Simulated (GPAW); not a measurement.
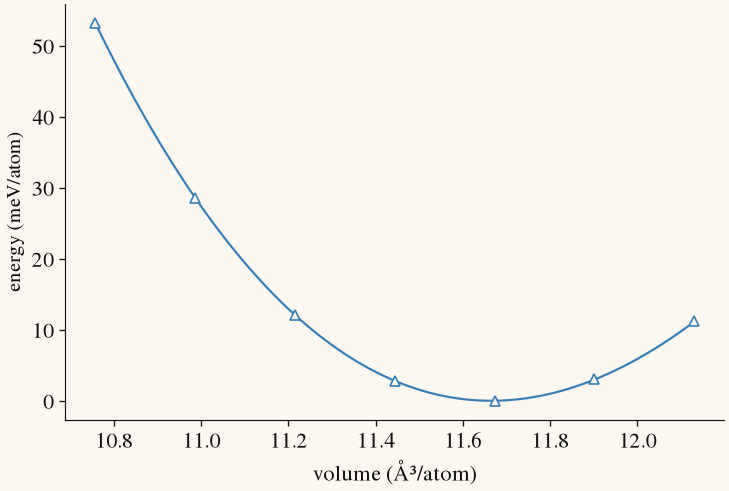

The picture above shows the energy against volume.

Computed with GPAW 26.7.0: PAW DFT in plane waves, on a grid or in atomic orbitals, no spin polarisation; energies at scaled volumes of the given cell, shape and fractions fixed, counted from the fit's minimum, third-order Birch-Murnaghan fit. Level: PBEsol with D4.

### For which of these solids was it computed?
A. GaN, F-43m (No. 216)
B. CsPbCl₃, Pm-3m (No. 221)
C. SnTe, Fm-3m (No. 225)

A, GaN: energy from −0.02 meV/atom to 53.14 meV/atom, V0 11.66 Å³/atom, B0 207 GPa. The others give: SnTe, energy from 0.04 meV/atom to 40.92 meV/atom, V0 30.11 Å³/atom, B0 52.1 GPa; CsPbCl₃, energy from 0.24 meV/atom to 12.28 meV/atom, V0 34.9 Å³/atom, B0 26.4 GPa.

For CsPbCl₃, limits of the calculation: spin-orbit coupling left out, heavy elements.

Time and hardware: 3 timed runs behind this (PBEsol+D4 equation of state; inputs of 2 to 5 atoms) needed 83 s to 3.6 min of wall time each, on one thread of various Arm Neoverse and Intel Xeon processors. The hosts were shared with other jobs.
